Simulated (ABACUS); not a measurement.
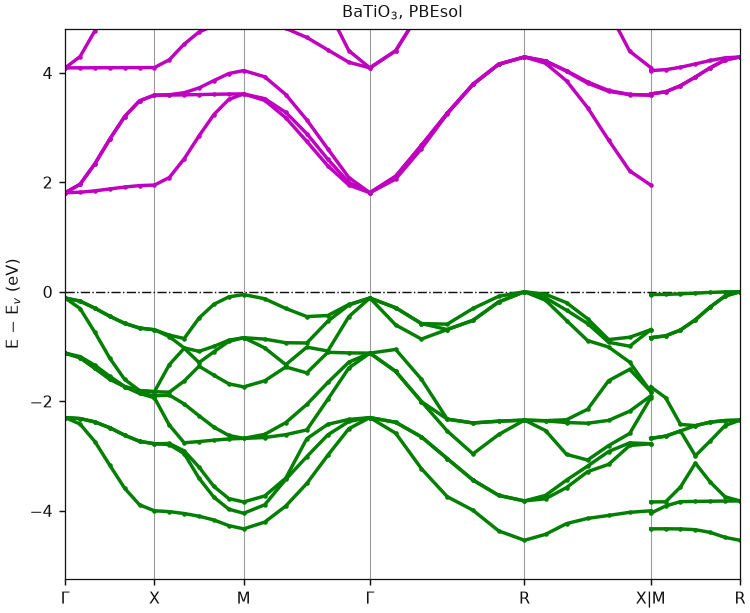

Band structure. Energies are counted from the top of the valence band. The path has few k points, so lines between them are rough.

Which Bravais lattice do the labels of the path belong to?

Answer. A simple cubic lattice: the path Γ–X–M–Γ–R–X|M–R runs through the special points of its Brillouin zone.

Structure: cubic perovskite-type BaTiO3, space group Pm-3m (No. 221), 5 atoms in the cell; cubic a = 4.006 Å.

Computed with ABACUS: PBEsol, SPMS ONCV 1.0 PBE, no spin polarisation, no spin-orbit coupling, 1143 eV cutoff, Fermi-Dirac smearing of 0.05 eV.

What does the band structure say about the gap?

Answer. A semiconductor. The gap along this path is 1.81 eV and indirect, from the valence-band top at R to the conduction-band bottom at Γ; the smallest direct gap is 1.92 eV, at Γ. At M the top valence band lies only 0.05 eV lower.

What are the direct gaps at R, Γ and X?

Answer. The direct gaps are 4.29 eV at R, 1.92 eV at Γ and 2.64 eV at X.

How many bands meet at the valence-band top?

Answer. Three bands meet at the valence-band top at R: it is triply degenerate (spin aside).

The density is read from an earlier self-consistent run, whose mesh may be coarse. The potentials were made for another functional. LDA, GGA and most meta-GGA functionals understate gaps. BaTiO3 is cubic only at high temperature; at room temperature it is distorted.

Run time: the ABACUS run behind this (5 atoms in its input, one SCF iteration) took 8.3 s (wall time) on 4 MPI ranks of Intel Xeon 6975P-C (Granite Rapids). The command was `OMP_NUM_THREADS=1 mpirun -np 4 abacus > log`. The host was shared with other jobs.
